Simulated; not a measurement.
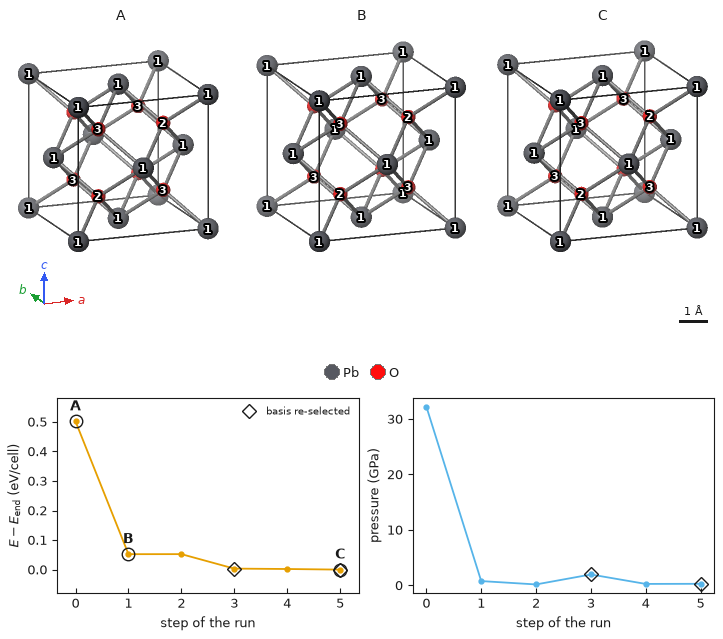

Frames of a relaxation of solid PbO2 (set up in Fm-3m) (coarse preliminary run), marked on the history of the run. A ball-and-stick model of the conventional cell (4 times the calculation's cell), seen slightly off an axis. Lengths and directions refer to the drawn axes.

Case: the second end member.

The calculation used an electronic-structure code, DFT PBE, scalar-relativistic, plane waves, PAW. (plane-wave cutoff 420 eV; k-point mesh 6 × 6 × 6; occupations gaussian; smearing width 0.1 eV; no spin polarisation; cell and atoms relaxed; force threshold 0.05 eV/Å; at most 80 steps)

Describe the path.

Answer. Over 3 accepted moves (5 points after the start) the energy falls by 0.501 eV per cell of the calculation. All forces vanish by symmetry, so only the cell relaxes. Pressure: 32.22 GPa at the start and 0.28 GPa at the end. At 2 points the geometry stayed and the basis and grid were re-selected for the new cell (energy shift of 49.0 meV per cell of the calculation at most each time). No atom moves by more than 0.005 Å relative to the cell. Cell: a = b = c 5.123 → 5.401 Å (+5.4 %). Volume +17.2 %. Some distances before and after: Pb1–O2 2.218 → 2.339 Å. The space group stays Fm-3m (No. 225). Energy changes below include the shifts from bases selected anew. From step 0 to 1: volume +15.3 %, energy −0.449 eV per cell of the calculation. From step 1 to 5: volume +1.6 %, energy −52.3 meV per cell of the calculation.

Timing: a run of the PBE cell relaxation behind this (3 atoms in its input) took 3.1 s of wall time on 2 threads of Arm Neoverse V1, with a peak memory of 0.29 GiB. The command was `dft run input.yaml --threads 2 --pin off --max-ram 5120MiB --backend cpu --events-out ev --progress --plain --runs-dir out`. The host was shared, so the time is rough. The program was a development build.
